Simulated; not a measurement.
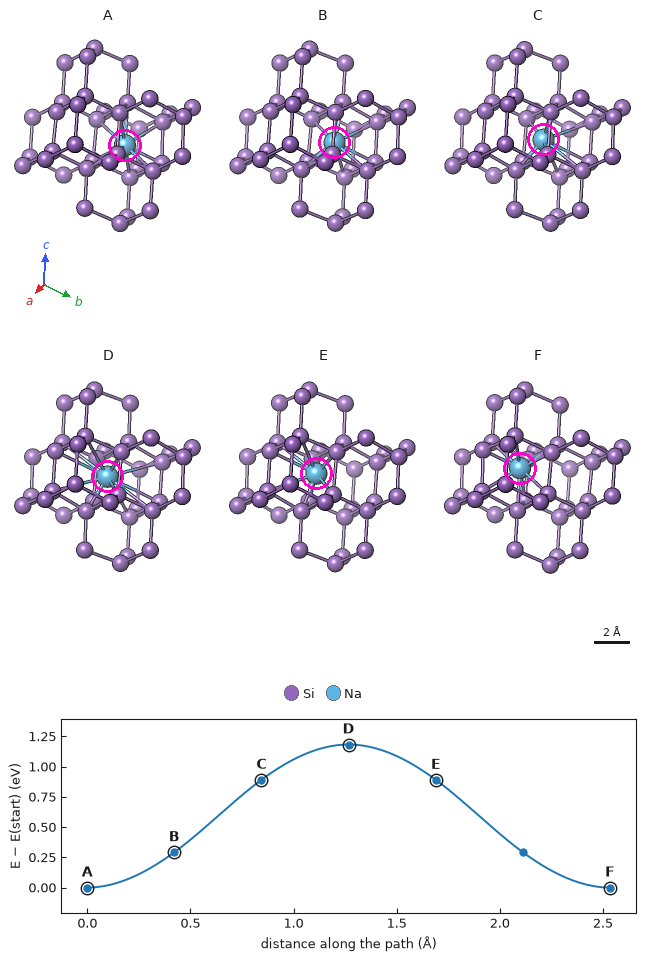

A nudged-elastic-band calculation for a defect cell of composition NaSi$_{32}$ (cell charge +1) (33 atoms in the cell). Images are numbered from 0 (start) to 6 (end). Frames A to F are images 0, 1, 2, 3, 4, 6. The picture is a ball-and-stick view of the atoms within 5.4 Å of the middle of the path, seen slightly off an axis. The moving atom is ringed, with any periodic copies. Bonds to atoms that aren't drawn are left out.

These are results of an electronic-structure code, DFT PBE, scalar-relativistic, plane waves, PAW, not measurements. Run with plane-wave cutoff 420 eV; k-point mesh 2 × 2 × 2; Gaussian smearing 0.02 eV; 5 movable images; climbing image.

**Describe the mechanism and the energy profile.**

The Na atom travels furthest, 2.37 Å from end to end, along −b, on a straight line. At the highest image its nearest neighbour (Si) is 2.46 Å away, against 2.52 Å at the start, and the surrounding atoms stand up to 0.10 Å off the mean of their end positions. The barrier is about 1.18 eV in both directions, with image 3 at the top; the ends have the same energy. The band converged in 4 iterations. The largest component of the band force went from 1.5 to 0.046 eV/Å. The climbing image converged on the top of the path. Its curvatures weren't checked.

Limits of the set-up: the cell is charged, on a uniform background, and energies carry no finite-size correction.

Cost: 2.7 min on 8 threads of AMD EPYC 7R43 64-Core Processor (Zen 3), on a shared host, peak memory 3.9 GiB.
